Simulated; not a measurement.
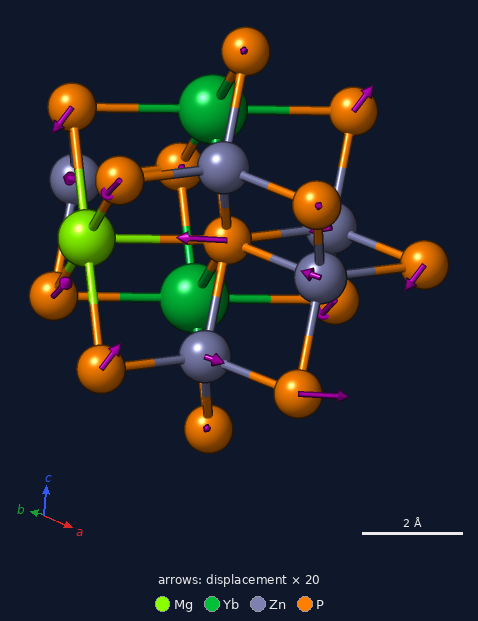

This is a relaxation of a defect cell of composition Yb3MgZn8P8. The starting structure is drawn; purple arrows show the displacements, 20 times their true length.

Style: ball-and-stick. Shown: the atoms within 4.2 Å of the atom that moves most (axes of the cell of the calculation), from a free direction.

Level of theory: DFT PBE, scalar-relativistic, plane waves, PAW.

Input
```yaml
crystal:
  lattice:
    - [2.0224447775, -3.5029771044, -6.6375262417]
    - [2.0224447775, -3.5029771044, 6.6375262417]
    - [-8.0897791, -5.8e-09, 0.0]
  atoms:
    - { symbol: Mg, position: [1.0, 0.0, 0.0] }
    - { symbol: Yb, position: [0.5, 0.5, 0.0] }
    - { symbol: Yb, position: [1.0, 0.0, 0.5] }
    - { symbol: Yb, position: [0.5, 0.5, 0.5] }
    - { symbol: Zn, position: [0.8478969431, 0.4854363902, 0.3333333333] }
    - { symbol: Zn, position: [0.3478969431, 0.9854363902, 0.3333333333] }
    - { symbol: Zn, position: [0.8478969431, 0.4854363902, 0.8333333333] }
    - { symbol: Zn, position: [0.3478969431, 0.9854363902, 0.8333333333] }
    - { symbol: Zn, position: [0.1521030569, 0.5145636098, 0.1666666667] }
    - { symbol: Zn, position: [0.6521030569, 0.0145636098, 0.1666666667] }
    - { symbol: Zn, position: [0.1521030569, 0.5145636098, 0.6666666667] }
    - { symbol: Zn, position: [0.6521030569, 0.0145636098, 0.6666666667] }
    - { symbol: P, position: [0.0384199062, 0.2949134271, 0.3333333333] }
    - { symbol: P, position: [0.5384199062, 0.7949134271, 0.3333333333] }
    - { symbol: P, position: [0.0384199062, 0.2949134271, 0.8333333333] }
    - { symbol: P, position: [0.5384199062, 0.7949134271, 0.8333333333] }
    - { symbol: P, position: [0.9615800938, 0.7050865729, 0.1666666667] }
    - { symbol: P, position: [0.4615800938, 0.2050865729, 0.1666666667] }
    - { symbol: P, position: [0.9615800938, 0.7050865729, 0.6666666667] }
    - { symbol: P, position: [0.4615800938, 0.2050865729, 0.6666666667] }
basis:
  ecutwfc: 420
  xc_grid: 2
kpoints:
  mp_grid: { grid: [4, 4, 4], shift: [0.5, 0.5, 0.5] }
hamiltonian:
  xc: pbe
scf:
  occupations: { method: gaussian, width: 0.05 }
output:
  forces: true
  stress: false
  eigenvalues: true
relax:
  adjacent_minimum: "off"
  f_tol: 0.03
  max_steps: 40
```

Run as
```bash
dft run input.yaml --threads 8 --pin off --max-ram 14336MiB --backend cpu --events-out ev --progress --plain --runs-dir out
```

**Which element moves most?**

Phosphorus: up to 0.052 Å, against 0.027 Å for zinc.

**What did the optimiser do to the structure, and how much energy did it gain?**

The largest moves, 0.052 Å, are those of P15, P16, P17 and P18. P18 goes along [−3 −1 −1]. By element the largest moves are P 0.052 Å, Zn 0.027 Å. Yb and Mg stay in place. The lattice vectors keep their values. Among the contacts that change: Mg1–P15 2.890 → 2.838 Å, Zn5–P17 2.439 → 2.474 Å, Mg1–P13 2.890 → 2.870 Å, Yb4–P13 2.890 → 2.909 Å. Among the angles between lasting bonds that change: P13–Zn9–P15 112.0° → 109.8°, P15–Yb2–P16 88.8° → 90.9°, P15–Yb2–P18 91.2° → 89.1°. The energy falls by 40.7 meV per cell of the calculation in 2 geometry steps. The largest force component goes from 0.26 to 0.015 eV/Å. The run took 44 s on 8 threads of Arm Neoverse V1, with other jobs on the host, peak memory 2.7 GiB.

Limits of the set-up: the periodic images lie only 7.8 Å apart, so the values are limited by the cell's size; 4f states are treated without a Hubbard U.
